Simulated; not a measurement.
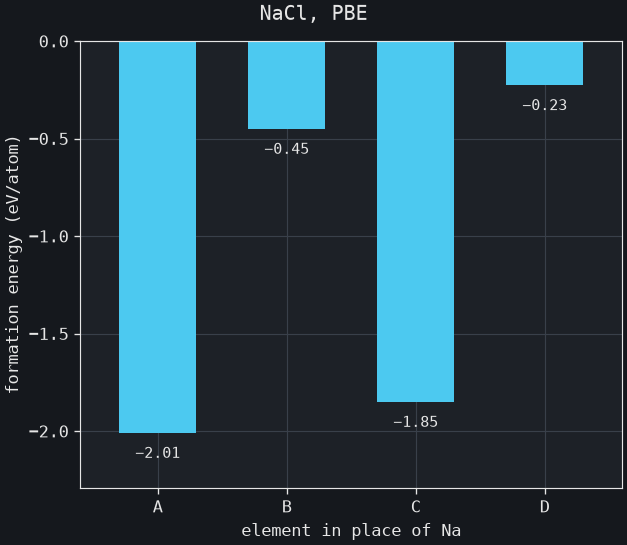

The picture above shows the formation energies of the crystals made by putting other elements on the sites of Na for NaCl, space group Fm-3m (No. 225). The labels are replaced by letters. In alphabetical order the cases are: Ag; Cs; Cu; Li.

Cell as given: a = 4.025 Å, b = 4.025 Å, c = 4.025 Å, α = 60.00°, β = 60.00°, γ = 60.00°; 2 atoms.

Calculation: elements put in turn on all sites of one element of the given relaxed cell, each crystal relaxed again keeping its symmetry; energy over elements is per atom, over the elements' standard states; plane waves with PAW datasets, Γ-centred k mesh; energies extrapolated to zero smearing. Level: PBE, no spin polarisation.

```csv
setting,value
wave cutoff,420 eV
```

**Which letter stands for which element in place of Na?**

A: Cs (−2.01 eV/atom); B: Ag (−0.45 eV/atom); C: Li (−1.85 eV/atom); D: Cu (−0.23 eV/atom).

Keep in mind: a crossing between the sampled k points may be missed.

Run times: 5 timed runs behind this (PBE cell relaxation; inputs of 2 atoms) needed 2.4 to 18 s of wall time each (median 4.8 s), on 1 to 4 threads of Intel Xeon Platinum 8259CL (Skylake/Cascade Lake), where recorded. Some hosts were shared with other jobs. The program was a development build.
